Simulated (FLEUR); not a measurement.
System: layered hexagonal BN, space group P6_3/mmc, 4 atoms in the cell.

```
N B
1.0
     2.49824    0.00000    0.00000
    -1.24912    2.16354    0.00000
     0.00000    0.00000    6.63570
N B
2 2
Direct
  0.66667 0.33333 0.25000
  0.33333 0.66667 0.75000
  0.66667 0.33333 0.75000
  0.33333 0.66667 0.25000
```

Computed with FLEUR MaX-R8.1 (later development tree): PBEsol, all-electron, no spin polarisation, no spin-orbit coupling, 12×12×4 k mesh, Fermi-Dirac smearing of 0.05 eV.

Predict the main features of the band structure and density of states. The path is Γ–M–K–Γ–A–L–H–A|L–M|K–H.

The bands leave a gap. The gap along this path is 4.14 eV and indirect, from the valence-band top between K and Γ to the conduction-band bottom at M; the smallest direct gap is 4.60 eV, at H. At H the top valence band lies only 0.04 eV lower. The top valence band spans 3.3 eV and the lowest conduction band 4.1 eV. The direct gaps are 4.62 eV at M, 8.76 eV at A and 5.60 eV at L.

LDA, GGA and most meta-GGA functionals understate gaps.

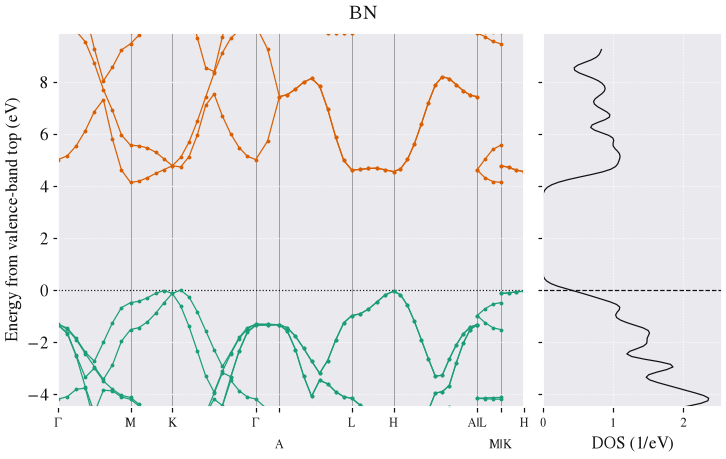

Band structure and density of states. Energies are counted from the top of the valence band. The DOS curve is built from the levels of the k mesh with Gaussians 0.55 eV wide, which also blur the band edges; ripples of that width can come from the mesh.

The PBEsol band structure behind this (4 atoms in its input) took 1.9 min on 4 MPI ranks of Intel Xeon at 2.5 GHz (Skylake/Cascade Lake). Launch command: `inpgen -f crystal.txt -profile fastHighL; mpirun -n 4 fleur_MPI -pe_per_kpt 1; mpirun -n 4 fleur_MPI -pe_per_kpt 1 (bands)`. The host was shared with other jobs.
